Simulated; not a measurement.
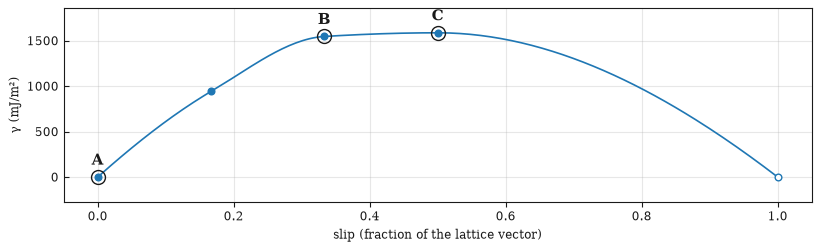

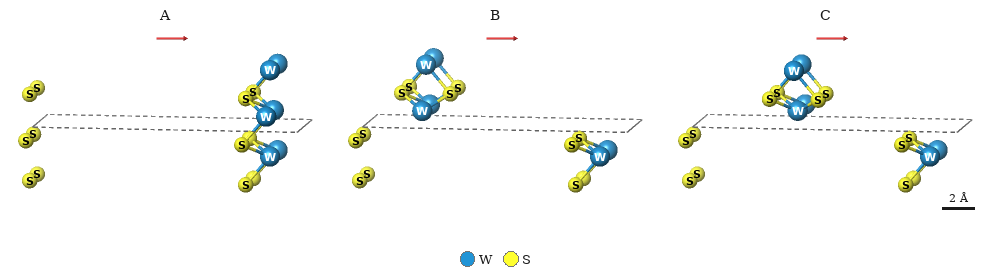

A scan of crystalline WS$_{2}$ (P-6m2): the crystal above a cut along the (1 0 0) plane of the conventional cell (between a plane of S below and one of W above, 1.84 Å apart) is slid rigidly by fractions of an in-plane lattice vector 17.25 Å long (a generalised stacking fault). One cut stands in each cell, which starts 11.0 Å high; nothing is relaxed, and the dashed outline marks the cut, the arrow on top the direction of slip. The lettered frames are marked on the plot. Hollow markers are points alike by symmetry, not computed again. A ball-and-stick model of the layers on both sides of the cut, seen from the side, nearly along the cut plane.

Level of theory: DFT r2SCAN, scalar-relativistic, plane waves, PAW. Set-up: plane-wave cutoff 500 eV; k-point mesh 8 × 2 × 3; occupations gaussian; smearing width 0.05 eV; no spin polarisation. Energies (free energies at the smearing named) are counted from the relaxed crystal.

Question: What does the scan show?

Answer: The curve starts and ends at zero, since a full lattice vector restores the crystal. Its highest computed point is 1587 mJ/m² at slip 0.50. The points are too sparse to place its extrema closely. Relaxation across the fault would lower the values. The band gap on the mesh, 1.98 eV in the reference, closes at 0.333, 0.50.

Limits of the set-up: without a dispersion correction the spacing of layers or molecules that only dispersion holds together is unreliable.

Timing: 4 of the runs behind this (r2SCAN single point; inputs of 12 atoms) took 94 s to 3 min of wall time each, on 2 threads of Arm Neoverse V1. Launch command: `dft run input.yaml --threads 2 --pin off --max-ram 5120MiB --backend cpu --events-out ev --progress --plain --runs-dir out`. The hosts were shared with other jobs. The program was a development build.
